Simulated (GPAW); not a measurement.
System: CdI2-type HfS₂, space group P-3m1 (No. 164), 3 atoms in the cell.

Space group P-3m1 (No. 164). a = 3.640 Å, b = 3.640 Å, c = 6.056 Å, α = 90.00°, β = 90.00°, γ = 120.00°
```json
{"atom": "Hf", "site": "1a", "symmetry": "-3m.", "x": "0.0000", "y": "0.0000", "z": "0.0000"}
{"atom": "S", "site": "2d", "symmetry": "3m.", "x": "0.3333", "y": "0.6667", "z": "0.2360"}
```

Method: PW91, PAW data sets generated in the run's folder for this functional, spin-orbit coupling, no magnetisation, 6×6×3 k mesh, 600 eV cutoff, Fermi-Dirac smearing of 0.05 eV (GPAW 26.7.0).

What does the calculation give for the electronic structure? The path is Γ–M–K–Γ–A–L–H–A|L–M|K–H.

A semiconductor. The gap along this path is 1.12 eV and indirect, from the valence-band top at Γ to the conduction-band bottom at L; the smallest direct gap is 1.89 eV, at Γ. At A the top valence band lies only 0.09 eV lower. The top valence band spans 1.8 eV and the lowest conduction band 1.6 eV. The direct gaps are 1.96 eV at L, 4.13 eV at K and 4.47 eV at H.

Spin-orbit coupling was added after a scalar SCF, so levels and gaps hold it while energy, forces, pressure and moments don't. This program's spin-orbit splittings come out too wide for heavy elements. LDA, GGA and most meta-GGA functionals understate gaps. The cell is a database's computed one.

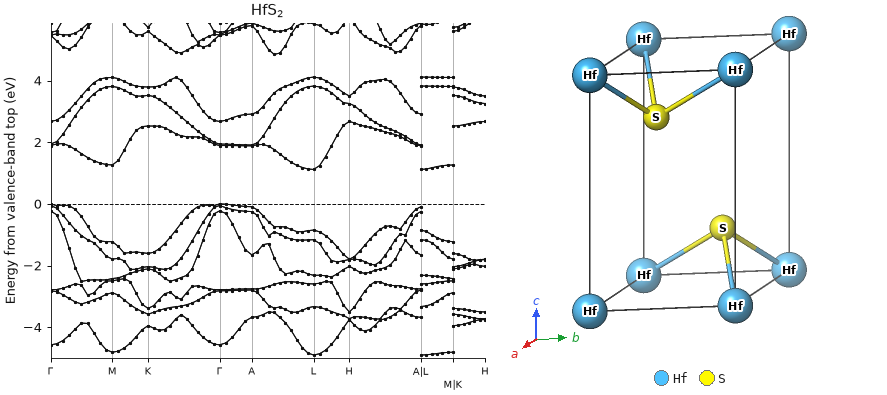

Band structure, beside the structure. Energies are counted from the top of the valence band.

The PW91 band structure behind this (3 atoms in its input) took 38 s of wall time on one thread of AMD EPYC 9R45 (Zen 5). The host was shared with other jobs.
